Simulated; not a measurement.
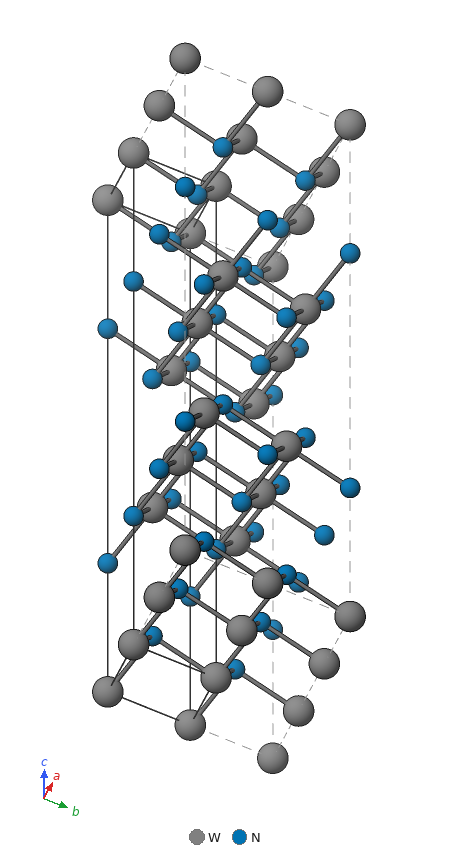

Drawn in the ball-and-stick manner and seen from a general direction. A 3×2×1 array of cells is drawn; the conventional unit cell has the solid edges.

Characterise what is shown.

The structure is one of WN2. Space group: R-3m (No. 166). Lattice: rhombohedral (trigonal R). In terms of structure types, this is cadmium chloride (CdCl₂) type. Content of the cell: 3 W, 6 N (Z = 3). About every W there are six N in a distorted octahedral arrangement. Each N atom is coordinated by three W in a trigonal pyramidal arrangement. Some metal-metal contacts may not be counted. The contacts within bonding distance build WN2 layers parallel to (001).

The initial geometry was a structure based on an entry of the Crystallography Open Database. It was relaxed at fixed volume with DFT PBE+D3(BJ), scalar-relativistic, plane waves, PAW.

Timing: the PBE+D3(BJ) fixed-volume relaxation behind this (3 atoms in its input) needed 1.9 min (wall time) on one thread of Intel Xeon at 2.5 GHz (Skylake/Cascade Lake), with a peak memory of 0.43 GiB. The host was shared with other jobs. The program was a development build.
